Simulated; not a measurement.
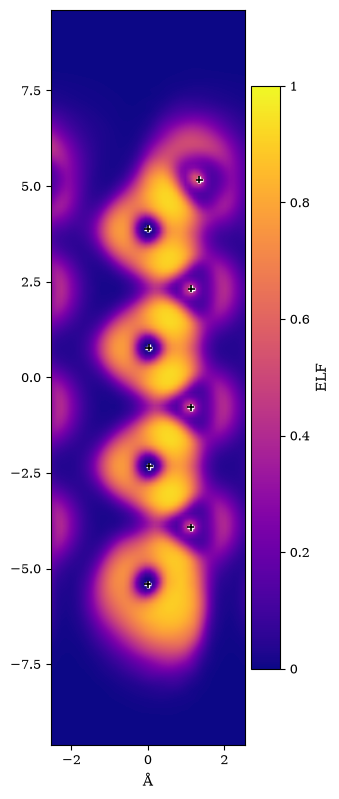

The ELF on a plane through atoms (crosses mark nuclei in the plane).

Computed with DFT PBE, scalar-relativistic, plane waves, PAW.

Candidates:
A. In₂Se₃, a = 4.01 Å, b = 4.01 Å, c = 10.59 Å, α = 89.97°, β = 89.97°, γ = 120.00°. Space group C2/m; a structure from a database of computed crystals, not necessarily the ambient phase.
B. SiC (slab), a = 3.10 Å, b = 4.38 Å, c = 25.84 Å, α = 90.00°, β = 90.00°, γ = 90.00°. 
C. ZrO₂, a = 8.34 Å, b = 8.34 Å, c = 8.34 Å, α = 99.66°, β = 114.59°, γ = 114.59°. Space group I4₁/amd; a structure from a database of computed crystals, not necessarily the ambient phase.

Question: Which candidate gave the map?

Answer: Candidate B: SiC on the (100) plane of the calculation cell, a cut from vacuum to vacuum, which holds C and Si. Si–C (1.86 Å): the ELF peaks at about 0.85 between the atoms, as expected for a shared electron pair. Si–C (1.89 Å): the ELF peaks at about 0.95 between the atoms; localised, covalent bonding.

Timing: 3 timed runs behind this (inputs of 5 to 30 atoms) took 11 s to 2.5 min of wall time each, on 1 to 4 threads of various Arm Neoverse and Intel Xeon processors. The hosts were shared with other jobs. The program was a development build.
